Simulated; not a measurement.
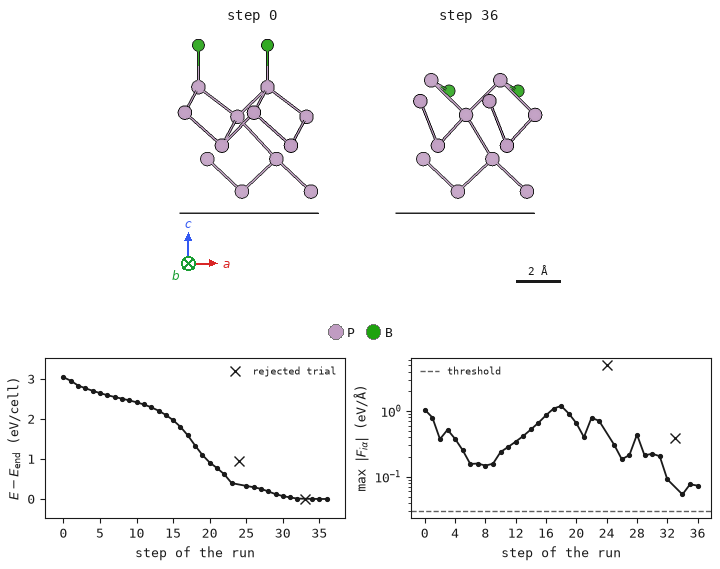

First and last geometry of a constrained relaxation of a slab of composition BP6 (cut from the Cmce phase), with the history of the run. Style: ball-and-stick. Shown: the 2 × 1 repeat of the cell, outlined in the plane, without the vacuum, along the b axis.

Case: B put at a top P site. The slab is the (0 0 1) face of P with B on it. 3 atoms are held fixed.

Theory: DFT PBEsol, scalar-relativistic, plane waves, PAW.

The input:
```yaml
crystal:
  lattice:
    - [3.3174136595, 0.0, 0.0]
    - [-1.6587068297, 5.1453554183, 0.0]
    - [0.0, 0.0, 24.684030163]
  atoms:
    - { symbol: P, position: [0.8947174794, 0.7894349588, 0.3443521963] }
    - { symbol: P, position: [0.3947174794, 0.7894349588, 0.4045877534] }
    - { symbol: P, position: [0.6052825206, 0.2105650412, 0.4293701983] }
    - { symbol: P, position: [0.0694122475, 0.1381482611, 0.4905486945] }
    - { symbol: P, position: [0.8300706348, 0.6578430917, 0.4827001319] }
    - { symbol: P, position: [0.2652412674, 0.5276568787, 0.5376363019] }
    - { symbol: B, position: [0.2652412674, 0.5276568787, 0.6154193863] }
basis:
  ecutwfc: 420
kpoints:
  mp_grid: { grid: [9, 6, 1] }
hamiltonian:
  xc: pbesol
scf:
  occupations: { method: gaussian, width: 0.1 }
output:
  forces: true
  eigenvalues: true
  write_density: true
  write_potential: true
  elf: true
  volumetric_format: npy
relax:
  adjacent_minimum: "off"
  f_tol: 0.03
  max_steps: 70
  constraints: [{ sites: [0, 1, 2] }]
efield:
  axis: 3
  dipole_correction: true
  ramp_width: 0.04
```

Command:
```bash
dft run input.yaml --threads 1 --pin off --max-ram 2560MiB --backend cpu --events-out ev --progress --plain --runs-dir out
```

Q: What do the curves and the structures tell?

A: The run was cut off at its time limit before the relaxation converged, so the last structure is only a point on the way. Over 34 accepted moves (36 points after the start) the energy falls by 3.042 eV per cell of the calculation. The largest force component left free by the constraints goes from 1 to 0.073 eV/Å. The line search rejected the trial steps at points 24, 33 of the run, counted from 0. B7 moves most: 3.08 Å at 47° to the normal (−c side). Largest moves by element: B 3.08 Å, P 1.21 Å. The cell stays as it was. Some distances before and after: P4–B7 4.704 → 1.874 Å, P4–B7 (another image) 4.702 → 1.920 Å, P3–P4 2.275 → 3.451 Å, P5–B7 3.732 → 2.566 Å. New near contacts form: P4–B7 (4.70 → 1.87 Å), P4–B7 (4.70 → 1.92 Å). Bond angles that change, for instance: P5–P6–B7 127.2° → 74.1°, P5–P6–B7 127.2° → 85.3°, P3–P5–P6 92.4° → 128.9°. Cost: 16 min on 1 thread of Intel(R) Xeon(R) Platinum 8488C (Sapphire Rapids), on a shared host, peak memory 0.7 GiB.

```tsv
step	E − E(0), meV/atom	largest force component, eV/Å	note
0	0.00	1.0498	
1	-12.63	0.7992	
2	-29.59	0.3745	
3	-39.34	0.5203	
4	-48.45	0.3778	
5	-56.73	0.2542	
6	-64.05	0.1568	
7	-70.54	0.1593	
8	-76.53	0.1481	
9	-82.70	0.1584	
10	-89.35	0.2385	
11	-97.33	0.2849	
13	-119.45	0.4187	
14	-134.58	0.5252	
15	-153.40	0.6653	
17	-207.38	1.0951	
18	-243.71	1.1979	
20	-304.56	0.6552	
21	-324.07	0.4011	
22	-346.70	0.7921	
24	-299.96	5.0215	rejected
25	-387.99	0.3057	
26	-392.59	0.1846	
28	-407.61	0.4392	
29	-417.25	0.2116	
31	-429.12	0.2059	
32	-433.16	0.0916	
33	-433.04	0.3853	rejected
35	-434.57	0.0769	
36	-434.63	0.0734
```

Limits of the set-up: the periodic images lie only 3.3 Å apart, so the values are limited by the cell's size.
